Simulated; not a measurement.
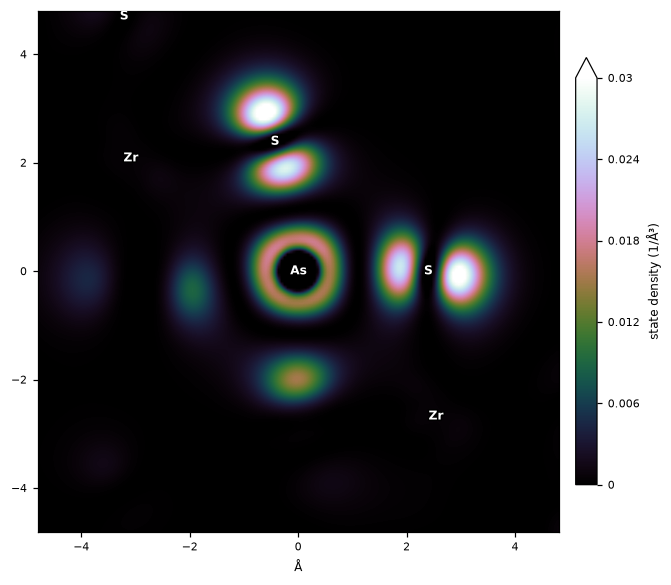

As on a zirconium site in ZrS3 (64-site supercell, relaxed). Density of the Kohn–Sham states between −0.15 and −0.09 eV from the Fermi level (set midway between the highest filled and lowest empty level), scaled to one electron: a map on a plane through the defect site (centre) and two of its neighbours; periodic copies of the defect may show near the edges.

Host space group P2_1/m; k mesh 1×1×1 (Γ alone, too coarse to place levels well against the band edges), Gaussian smearing of 0.05 eV; spin-polarised. The As atom has relaxed 0.4 Å away from where it was put; distances are from its end position. The host cell comes from a database of computed structures, not from a measurement. The defect started at one place with small seeded moments; other sites and spin states weren't tried.

All numbers below come from DFT PBE, scalar-relativistic, plane waves, PAW.

The plotted fields are those of the smooth pseudo-waves, so they aren't physical inside the PAW spheres.

Is this a localised defect state, and where does it sit?

Answer. The state is localised: about 70 % of it stands above the even share that like atoms far from the site hold, and about 50 % lies on the seven atoms within 2.7 Å of the site, out of 64. The largest shares are on two S atoms 2.6 Å from the site (30 % together), two S atoms 3.4 Å from the site (25 % together), two S atoms 2.4 Å from the site (10 % together) and the As atom at the site (under 10 %).
Shares are sums over atomic cells sized by the Bader volumes.
Projected on a minimal set of atomic orbitals, a measure other than the cells, its character is S 3p (90 %).
The window holds 1 spin-orbital, filled, all of one spin.
The perfect supercell's gap on this k mesh is 1.2 eV (semilocal functionals narrow gaps, and a coarse mesh can miss the band edges).

Run times: 20 s (state densities), 6.8 s (perfect supercell) and 100 s (neutral defect), on 8 threads of AMD EPYC 7R43 64-Core Processor (Zen 3), with other jobs on the host.
